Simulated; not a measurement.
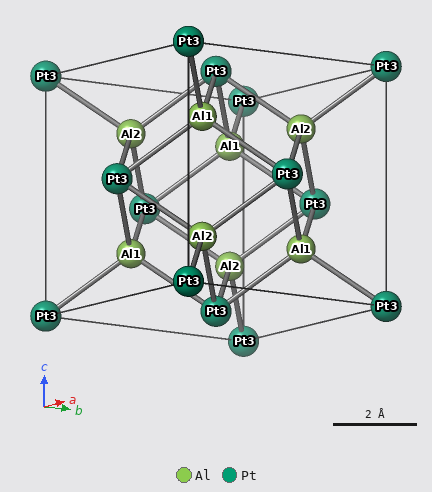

**Figure 1.** The structure as given in the input (ball-and-stick view of the cell 4 times as large as that of the calculation, set on its symmetry axes, seen at an oblique angle; atoms are numbered from 1 in the order of the input). Near neighbours in the crystal (not all of them lie inside the picture): Al has 4 Pt at 2.56 Å; Pt has 8 Al at 2.56 Å.

## Run report: Al₂Pt, geometry relaxation (part 1 of 2)

- system: Al₂Pt (Fm-3m, 3 atoms in the cell)
- method: DFT PBE, scalar-relativistic, plane waves, PAW, no spin polarisation

The structure derives from an entry of the Crystallography Open Database. Figures and captions count atoms from 1; the log counts them from 0 in places.

What the program printed
```
Engine: dft, aarch64-unknown-linux-gnu
Pseudopotentials: kind: paw
Pseudopotential: Al, paw, valence charge 3, recommended cutoff 420 eV (normal), Al.paw
Pseudopotential: Pt, paw, valence charge 18, recommended cutoff 420 eV (normal), Pt.paw
Functional definition: PBE
  parameter kappa = 0.804
  parameter beta = 0.06672455060314922
  exchange = pbe_x(kappa = kappa, mu = beta*pi^2/3)
  correlation = pbe_c(beta = beta)
Crystal: 3 atoms, lattice volume = 51.606 Å³
Basis set: ecut = 420 eV, 965 PW (Γ), exchange–correlation on 60×60×60 points (8 copies of the dense FFT grid, shifted against one another)
Bands: 16, of which v1, the nominal top of the filled ones, is band 12 counted from 1 (11 counted from 0)
Symmetry: 48 space group operations
Space group: Fm-3m (ITA 225), of the structure as read, at distance tolerance 3.7e-5 Å
k-points: 72 of 1728
Non-local potential: Al, projectors of the file, l = 0: 2, l = 1: 2, l = 2: 1
Non-local potential: Pt, projectors of the file, l = 0: 3, l = 1: 2, l = 2: 2, l = 3: 1
PAW form: soft (Blöchl's): semilocal exchange-correlation on the pseudo side does not see the compensation charge
PAW one-centre angular grid: Al, 110 points (default); XC on 64 Gauss nodes
PAW one-centre angular grid: Pt, 590 points (default); XC on 64 Gauss nodes
Initial density: superposition of atomic densities (neutral atoms: chi_scale 0, normalization atom), corrected by the library's trained network
Initial wavefunctions: pseudopotential atomic-orbital guess
Functional: x = pbe(κ = 0.804, μ = 0.2195149727645171), c = pbe(β = 0.06672455060314922)
SCF iter   1: F=—  HF=-13600.664454 eV  |F-HF|=—  |Δ(HF+E_count)|=         —  Δρ=1.91e-3  dr2=2.00e-3  ethr=1.77e-3  ⟨swp⟩=5.2  Hψ=5987  notcnv=0
preconditioner: auto → Kerker (q_TF=auto, 2.401 Å⁻¹)  [metal: Δε(μ)=0.030 eV  Ē_g=8.306 eV  σ=0.100 eV  W_gap=0.16  n_scr=14 (ndim 8)  ℏωp=20.7 eV  f_vac=0.001  D(μ)=1.15/eV (n_scr^D=8)]
SCF iter   2: F=—  HF=-13600.664632 eV  |F-HF|=—  |Δ(HF+E_count)|=   1.78e-4  Δρ=9.34e-4  dr2=3.64e-4  ethr=8.33e-6  ⟨swp⟩=2.0  Hψ=2009  notcnv=0
SCF iter   3: F=—  HF=-13600.664654 eV  |F-HF|=—  |Δ(HF+E_count)|=   2.25e-5  Δρ=2.57e-4  dr2=3.23e-5  ethr=1.52e-6  ⟨swp⟩=2.1  Hψ=1665  notcnv=0
SCF iter   4: F=—  HF=-13600.664611 eV  |F-HF|=—  |Δ(HF+E_count)|=   4.32e-5  Δρ=5.06e-5  dr2=1.45e-6  ethr=1.35e-7  ⟨swp⟩=2.6  Hψ=1680  notcnv=0
iter 5 did not close the SCF: its close was put off for the readings that it lacked (scf_convergence_deferred on its scf_iter line)
SCF iter   5: F=-13600.664611 eV  HF=-13600.664611 eV  |F-HF|=5.46e-9  |Δ(HF+E_count)|=   3.78e-7  Δρ=1.04e-5  dr2=9.95e-8  ethr=6.03e-9  ⟨swp⟩=2.0  Hψ=1575  notcnv=0
SCF iter   6: F=-13600.664611 eV  HF=-13600.664611 eV  |F-HF|=4.92e-9  |Δ(HF+E_count)|=   1.12e-8  Δρ=2.88e-6  dr2=6.68e-9  ethr=4.15e-10  ⟨swp⟩=7.0  Hψ=7140  notcnv=0
SCF 1 converged in 6 iterations: F = -13600.664611 eV  dr2 = 6.68e-9
  greatest PAW one-centre occupation: 1.000 electrons in one spin orbital (limit 2), on the Pt atom at site 2 (counted from 0), in its partial waves of l = 0
relax step   1: F+E_penalty+E_count = -13600.66461055 eV  Δ(F+E_penalty+E_count) = +0.000e0 eV  max|allowed force component| = 1.214e-17 eV/Å  Δτ_max = 0.0000 Å  P = +2.468 GPa  Ω = 51.606 Å³  (6 SCF iters, dr2 threshold 1.00e-7 eV, accepted)
Crystal: 3 atoms, lattice volume = 52.837 Å³
Basis set: ecut = 420 eV, 1037 PW (Γ), exchange–correlation on 60×60×60 points (8 copies of the dense FFT grid, shifted against one another)
Initial density: handed on by an earlier stage of this run
Initial wavefunctions: those handed on with the density
iter 1 solved again at ethr=1.63e-5 eV; its pass at ethr=3.10e-3 eV (dr2=3.92e-3 eV) is discarded
SCF iter   1: F=—  HF=-13600.671859 eV  |F-HF|=—  |Δ(HF+E_count)|=         —  Δρ=2.37e-3  dr2=4.41e-3  ethr=1.63e-5  ⟨swp⟩=1.7  Hψ=6766  notcnv=0
preconditioner: auto → Kerker (q_TF=auto, 2.392 Å⁻¹)  [metal: Δε(μ)=0.043 eV  Ē_g=8.171 eV  σ=0.100 eV  W_gap=0.23  n_scr=14 (ndim 8)  ℏωp=20.4 eV  f_vac=0.002  D(μ)=1.18/eV (n_scr^D=8)]
SCF iter   2: F=—  HF=-13600.670823 eV  |F-HF|=—  |Δ(HF+E_count)|=   1.04e-3  Δρ=8.95e-4  dr2=2.48e-4  ethr=1.63e-5  ⟨swp⟩=2.4  Hψ=1629  notcnv=0
SCF iter   3: F=—  HF=-13600.670759 eV  |F-HF|=—  |Δ(HF+E_count)|=   6.36e-5  Δρ=4.24e-4  dr2=5.67e-5  ethr=1.03e-6  ⟨swp⟩=1.4  Hψ=1323  notcnv=0
SCF iter   4: F=—  HF=-13600.670767 eV  |F-HF|=—  |Δ(HF+E_count)|=   7.77e-6  Δρ=7.34e-5  dr2=5.15e-6  ethr=2.36e-7  ⟨swp⟩=2.1  Hψ=1947  notcnv=0
SCF iter   5: F=—  HF=-13600.670770 eV  |F-HF|=—  |Δ(HF+E_count)|=   2.86e-6  Δρ=2.09e-5  dr2=3.91e-7  ethr=2.15e-8  ⟨swp⟩=2.0  Hψ=1608  notcnv=0
SCF iter   6: F=-13600.670770 eV  HF=-13600.670770 eV  |F-HF|=1.68e-8  |Δ(HF+E_count)|=   2.47e-7  Δρ=7.09e-6  dr2=3.40e-8  ethr=1.25e-9  ⟨swp⟩=9.3  Hψ=7927  notcnv=0
SCF 2 converged in 6 iterations: F = -13600.670770 eV  dr2 = 3.40e-8
relax step   2: F+E_penalty+E_count = -13600.67077024 eV  Δ(F+E_penalty+E_count) = -6.160e-3 eV  max|allowed force component| = 3.219e-17 eV/Å  Δτ_max = 0.0000 Å  P = -0.681 GPa  Ω = 52.837 Å³  energy of the carried Pulay correction = -4.479e-4 eV  (6 SCF iters, dr2 threshold 3.00e-7 eV, accepted)
Crystal: 3 atoms, lattice volume = 52.566 Å³
iter 1 solved again at ethr=7.36e-7 eV; its pass at ethr=3.10e-3 eV (dr2=1.77e-4 eV) is discarded
SCF iter   1: F=—  HF=-13600.671554 eV  |F-HF|=—  |Δ(HF+E_count)|=         —  Δρ=5.25e-4  dr2=2.14e-4  ethr=7.36e-7  ⟨swp⟩=2.0  Hψ=6514  notcnv=0
preconditioner: auto → Kerker (q_TF=auto, 2.394 Å⁻¹)  [metal: Δε(μ)=0.033 eV  Ē_g=8.181 eV  σ=0.100 eV  W_gap=0.18  n_scr=14 (ndim 8)  ℏωp=20.5 eV  f_vac=0.000  D(μ)=1.17/eV (n_scr^D=8)]
SCF iter   2: F=—  HF=-13600.671465 eV  |F-HF|=—  |Δ(HF+E_count)|=   8.93e-5  Δρ=1.96e-4  dr2=1.13e-5  ethr=7.36e-7  ⟨swp⟩=2.3  Hψ=1674  notcnv=0
SCF iter   3: F=—  HF=-13600.671464 eV  |F-HF|=—  |Δ(HF+E_count)|=   1.09e-6  Δρ=9.35e-5  dr2=2.71e-6  ethr=4.70e-8  ⟨swp⟩=1.4  Hψ=1406  notcnv=0
SCF iter   4: F=-13600.671464 eV  HF=-13600.671464 eV  |F-HF|=1.01e-7  |Δ(HF+E_count)|=   2.83e-7  Δρ=1.58e-5  dr2=2.37e-7  ethr=1.25e-9  ⟨swp⟩=6.3  Hψ=7425  notcnv=0
SCF 3 converged in 4 iterations: F = -13600.671464 eV  dr2 = 2.37e-7
relax step   3: F+E_penalty+E_count = -13600.67146434 eV  Δ(F+E_penalty+E_count) = -6.941e-4 eV  max|allowed force component| = 1.079e-16 eV/Å  Δτ_max = 0.0000 Å  P = -0.021 GPa  Ω = 52.566 Å³  energy of the carried Pulay correction = -3.502e-4 eV  (4 SCF iters, dr2 threshold 3.00e-7 eV, accepted)
Initial wavefunctions: pseudopotential atomic-orbital guess (no wavefunctions were taken with the density)
iter 1 solved again at ethr=2.89e-8 eV; its pass at ethr=3.10e-3 eV (dr2=6.94e-6 eV) is discarded
SCF iter   1: F=—  HF=-13600.671858 eV  |F-HF|=—  |Δ(HF+E_count)|=         —  Δρ=5.64e-5  dr2=3.49e-7  ethr=2.89e-8  ⟨swp⟩=4.1  Hψ=9547  notcnv=0
preconditioner: auto → Kerker (q_TF=auto, 2.394 Å⁻¹)  [metal: Δε(μ)=0.034 eV  Ē_g=8.186 eV  σ=0.100 eV  W_gap=0.19  n_scr=14 (ndim 8)  ℏωp=20.5 eV  f_vac=0.000  D(μ)=1.17/eV (n_scr^D=8)]
SCF iter   2: F=—  HF=-13600.671825 eV  |F-HF|=—  |Δ(HF+E_count)|=   3.32e-5  Δρ=3.02e-5  dr2=1.75e-7  ethr=1.45e-9  ⟨swp⟩=1.7  Hψ=1489  notcnv=0
SCF iter   3: F=—  HF=-13600.671827 eV  |F-HF|=—  |Δ(HF+E_count)|=   2.30e-6  Δρ=6.40e-6  dr2=2.65e-8  ethr=7.30e-10  ⟨swp⟩=2.2  Hψ=1674  notcnv=0
SCF iter   4: F=—  HF=-13600.671827 eV  |F-HF|=—  |Δ(HF+E_count)|=   4.10e-8  Δρ=3.04e-6  dr2=5.76e-9  ethr=1.10e-10  ⟨swp⟩=2.2  Hψ=1657  notcnv=0
SCF iter   5: F=—  HF=-13600.671828 eV  |F-HF|=—  |Δ(HF+E_count)|=   1.27e-8  Δρ=4.20e-7  dr2=6.76e-11  ethr=2.40e-11  ⟨swp⟩=2.0  Hψ=1707  notcnv=0
SCF iter   6: F=-13600.671828 eV  HF=-13600.671828 eV  |F-HF|=1.82e-12  |Δ(HF+E_count)|=  1.82e-11  Δρ=1.04e-7  dr2=4.88e-12  ethr=1.00e-12  ⟨swp⟩=6.0  Hψ=4953  notcnv=0
SCF 4 converged in 6 iterations: F = -13600.671828 eV  dr2 = 4.88e-12
relax step   4: F+E_penalty+E_count = -13600.67182750 eV  Δ(F+E_penalty+E_count) = -3.632e-4 eV  max|allowed force component| = 9.869e-17 eV/Å  Δτ_max = 0.0000 Å  P = -0.017 GPa  Ω = 52.566 Å³  stress off target by 1.67e-2 GPa  SCF on the basis re-selected at this cell (its energy is not comparable with the rows above)  (6 SCF iters)
```

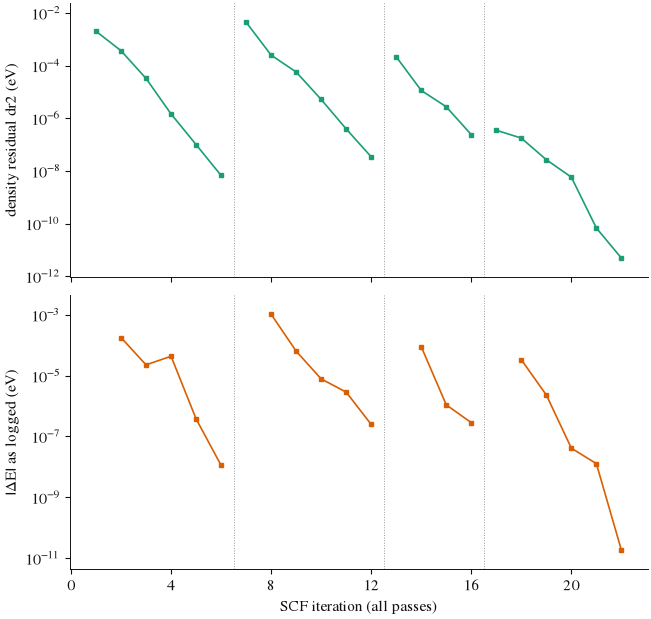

**Figure 2.** Convergence of the self-consistent field: density residual dr2 and size of the energy change against the SCF iteration. The dotted lines part the SCF passes of the relaxation: geometry steps, rejected trials and re-solves on a re-selected basis. The passes take 6, 6, 4 and 6 iterations.

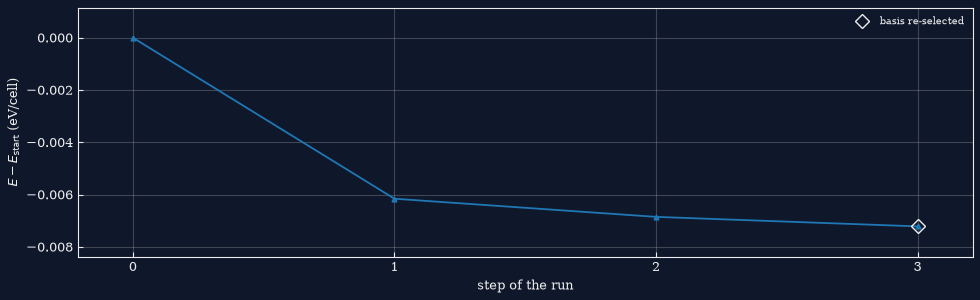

**Figure 3.** Progress of the relaxation, step by step (the first geometry is step 0 here and step 1 in the log).

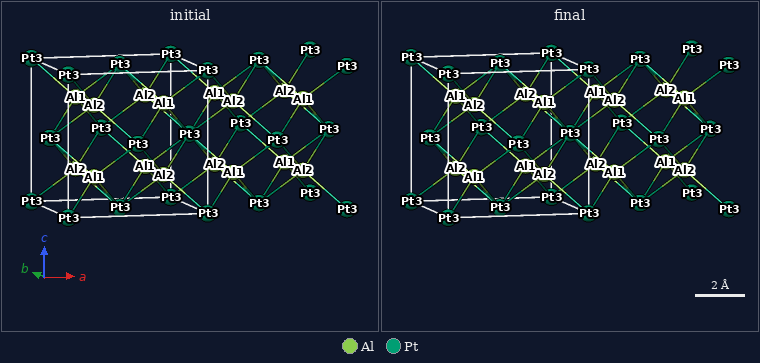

**Figure 4.** Before (left) and after (right) the relaxation, at one scale (ball-and-stick view of the cell 4 times as large as that of the calculation, set on its symmetry axes, repeated 2 × 1 × 1, seen slightly off an axis). No atom moves by more than 0.005 Å relative to the cell. The volume changes by +1.9 %, with a = b = c 5.910 → 5.946 Å (+0.6 %). Distances before and after: Al1–Pt3 2.559 → 2.575 Å. The space group stays Fm-3m (No. 225). The energy falls by 6.9 meV per cell of the calculation in 2 geometry steps. All forces vanish by symmetry, so only the cell relaxes. The pressure goes from 2.47 to −0.02 GPa. A last SCF at the same geometry on a re-selected plane-wave basis shifts the energy by −0.4 meV per cell of the calculation. (Atoms are counted from 1 in the order of the input.)

```
basis re-selected at this cell: Δ(F+E_penalty+E_count) = -3.632e-4 eV, ΔP = +0.004 GPa vs the last step (what re-selecting the basis moved, of the pressure what is left beyond the Pulay correction that the steps carried, after the strain that the cell walked since its last selection, with what the two solves' SCF thresholds leave and, on support functions, any second-order correction that the steps lacked; it is no measure of the basis error at this ecutwfc). This SCF's stress stands 1.67e-2 GPa from its target on what of the cell is left free (relax.cell.stress_tol is 5.00e-2 GPa) and its largest allowed force component is 9.87e-17 eV/Å (relax.f_tol is 5.00e-3 eV/Å): within both
SCF converged after 6 iterations
Free energy (F): -13600.671828 eV
Harris-Foulkes:  -13600.671828 eV  (|F-HF|=1.82e-12)
Internal energy: -13600.665981 eV  (E = F + TS)
E sigma→0 (E₀):  -13600.668904 eV
Entropy (-TS):   -0.005847 eV (-1.949 meV/atom)
Fermi energy:    11.146548 eV
```

A run of the PBE cell relaxation behind this (3 atoms in its input) took 14 s of wall time on one thread of AMD EPYC 7R43 (Zen 3). The command was `dft run input.yaml --threads 1 --pin off --max-ram 2560MiB --backend cpu --events-out ev --progress --plain --runs-dir out`. The host was shared, and the program was a development build.
